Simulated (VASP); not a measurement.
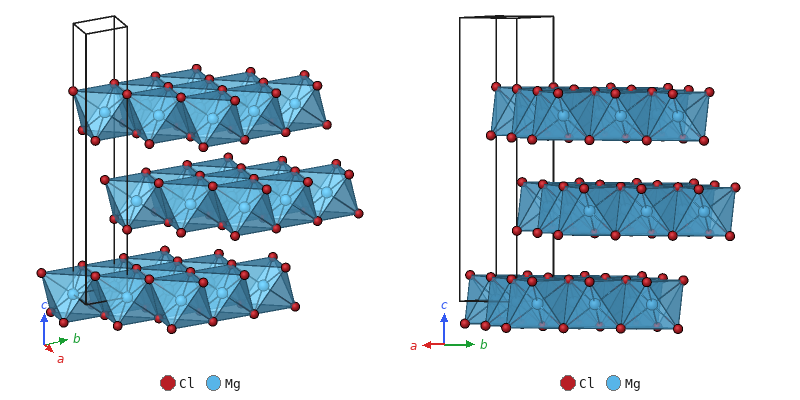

Polyhedra are drawn about Mg (bonds: Cl–Mg below 2.9 Å); other atoms are plain spheres. Two views of the same piece.

MgCl2 (space group R-3m, No. 166). Coordinates: an entry of the Crystallography Open Database, as set up for an electronic-structure calculation.

> What figure surrounds each Mg atom, and what does it share with the other drawn polyhedra?

Mg: MgCl6 octahedron, sharing edges with six neighbours.

> What is the connectivity of the polyhedra: isolated, groups, chains, layers or framework?

They form layers of edge-sharing octahedra parallel to (001).

> How far apart are the centres of linked polyhedra?

Centre to centre across a shared edge: 3.60 Å.

Timing: the PBE single point behind this (3 atoms in its input) took 3.7 min on one MPI rank of Intel Xeon Platinum 8488C (Sapphire Rapids). The host was shared with other jobs, which can slow a run.
